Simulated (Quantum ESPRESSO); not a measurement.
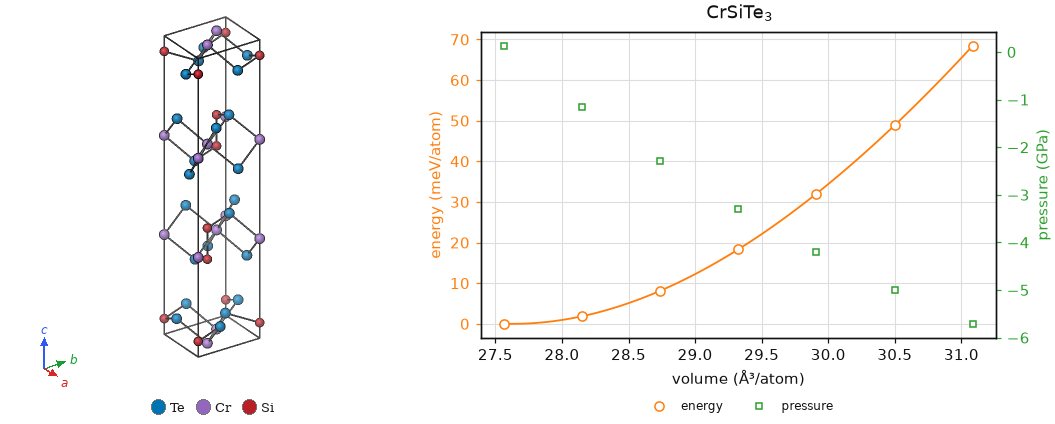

The plot gives the computed energy and pressure against volume for CrSiTe₃, space group R-3 (No. 148). The conventional cell is drawn beside the plot.

Cell as given: a = 8.260 Å, b = 8.260 Å, c = 8.260 Å, α = 48.85°, β = 48.85°, γ = 48.85°; 10 atoms.

Calculation (Quantum ESPRESSO 7.5): plane-wave DFT, collinear spins; energies at scaled volumes of the given cell, shape and fractions fixed, counted from the fit's minimum, third-order Birch-Murnaghan fit. Level: LDA, collinear spin.

- k mesh: 3×3×3
- occupations: Fermi–Dirac
- smearing width: 0.05 eV
- potentials: GBRV 1.5 LDA
- wave cutoff: 612.3 eV
- density cutoff: 4898 eV

Tabulate the plotted points.

| volume (Å³/atom) | energy (meV/atom) | pressure (GPa) |
| --- | --- | --- |
| 27.57 | 0.03 | 0.13 |
| 28.15 | 1.87 | −1.15 |
| 28.74 | 8.13 | −2.29 |
| 29.32 | 18.34 | −3.30 |
| 29.91 | 32.04 | −4.21 |
| 30.50 | 48.86 | −5.01 |
| 31.08 | 68.43 | −5.71 |

Note: the fit and the printed pressures may not fully agree, or the minimum may lie near the end of the range; the atomic fractions, and in a volume scan the shape, are frozen while scaling, which makes layered, chain and framework solids too stiff.

Run time: the LDA equation of state behind this (10 atoms in its input) took 14 min (wall time) on 2 MPI ranks of Intel Xeon 6975P-C (Granite Rapids). Command: `OMP_NUM_THREADS=1 mpirun -n 2 pw.x -nk 2 -in pw.in > pw.out`. The host was shared with other jobs, which can slow a run.
